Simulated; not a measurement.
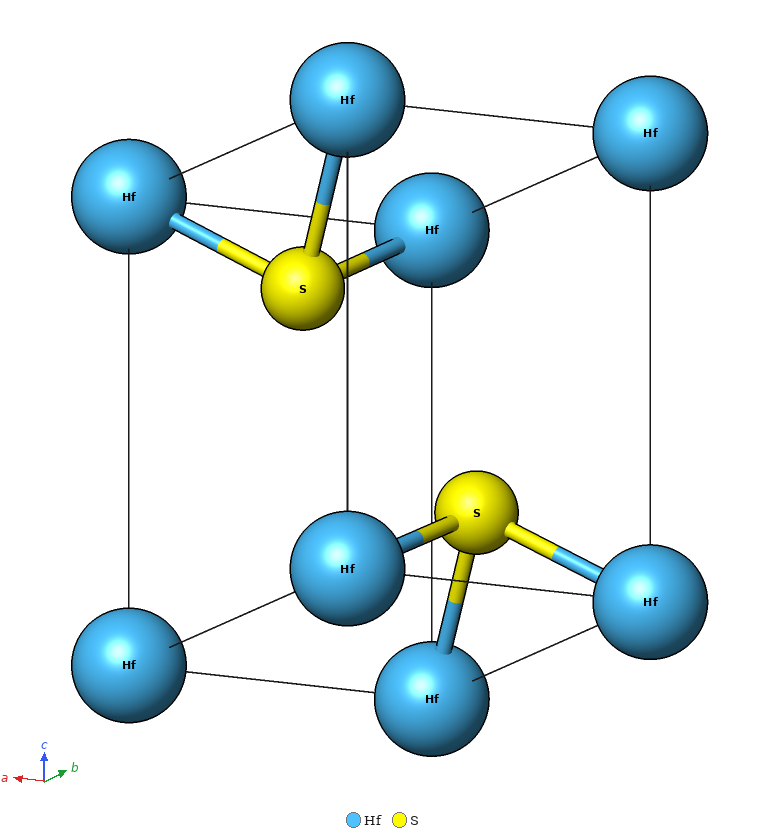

Drawn in the ball-and-stick manner and seen from a general direction. The frame is the unit cell; atoms at its boundary are shown with their periodic copies.

Bonds are drawn for Hf–S up to 3.21 Å (cut-off distances).

Find the formula by counting the atoms in the cell.

HfS2. The cell holds 1 Hf, 2 S, counting shared atoms by their share.

Describe the environment of the S atoms.

Each S has three Hf in a trigonal pyramidal arrangement.

What is the dimensionality of the bonded network?

The bonds build HfS2 layers parallel to (001).

What pseudo-symmetry does the cell have?

Strictly the space group is Cm (No. 8, within 0.01 Å). It is a distorted form of a primitive hexagonal structure, space group P-3m1 (No. 164) within 0.25 Å: cadmium iodide (CdI₂, 1T) type.

The initial geometry was a structure listed in the Materials Project. The cell was then strained or its atoms displaced on purpose. An electronic-structure calculation with the program was run on it.

Cost: the PBE single point behind this (3 atoms in its input) needed 43 s of wall time on one thread (processor not recorded). The program was a development build.
